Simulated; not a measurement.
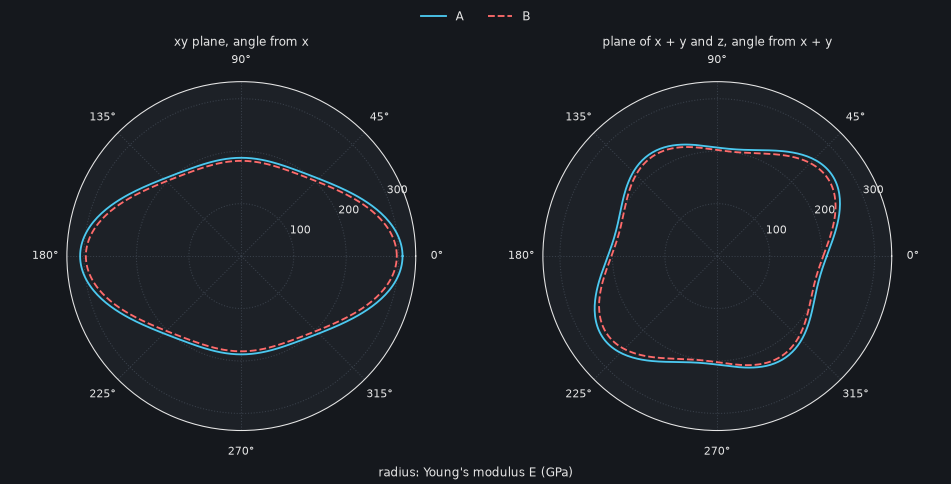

The figure compares two calculations of the directional Young's modulus. The first is for NbAs₂, space group C2/m (No. 12).

Starting cell:
```
CELL_PARAMETERS angstrom
4.63812 -1.67119 0.00280
4.63812 1.67119 0.00280
-3.78935 0.00000 6.72945
ATOMIC_POSITIONS crystal
Nb 0.15701 0.15701 0.19571
Nb 0.84299 0.84299 0.80429
As 0.40532 0.40532 0.10834
As 0.59468 0.59468 0.89166
As 0.85877 0.85877 0.47139
As 0.14123 0.14123 0.52861
```

How it was computed, with an electronic-structure code: elastic stress-strain coefficients at zero temperature from small strains of the given cell, Voigt order xx yy zz yz xz xy, Cartesian axes of the cell vectors; plane waves with PAW datasets, Γ-centred k mesh. Level: LDA, no spin polarisation.

- wave cutoff: 420 eV
- k mesh: 12×12×6
- occupations: Fermi–Dirac
- smearing width: 0.15 eV
- ions: relaxed
- strain amplitude: 0.005

In the second, the level changes from LDA to PBEsol, and the cell is that level's own (17.71 against 17.39 Å³/atom).

Which of A and B is the second calculation, and what did the change do?

B. The bulk modulus falls from 144.4 to 137.9 GPa (−4.5 %), the shear modulus falls from 97.6 to 94.5 GPa (−3.2 %), the least Young's modulus over all directions falls from 184.9 to 179.0 GPa (−3.2 %) and the largest falls from 307.9 to 296.8 GPa (−3.6 %).

For both, limits of the calculation: metal sensitive to the k mesh.

Wall time of the runs with 6 atoms in the input: PBEsol elastic-constant run, 27 min on 2 threads of Intel Xeon 6975P-C (Granite Rapids); LDA elastic-constant run, 35 min on 2 threads of virtual AMD Turin (Zen 5). The times give a sense of scale, and aren't a controlled comparison. The hosts were shared, so the times are rough. The program was a development build.
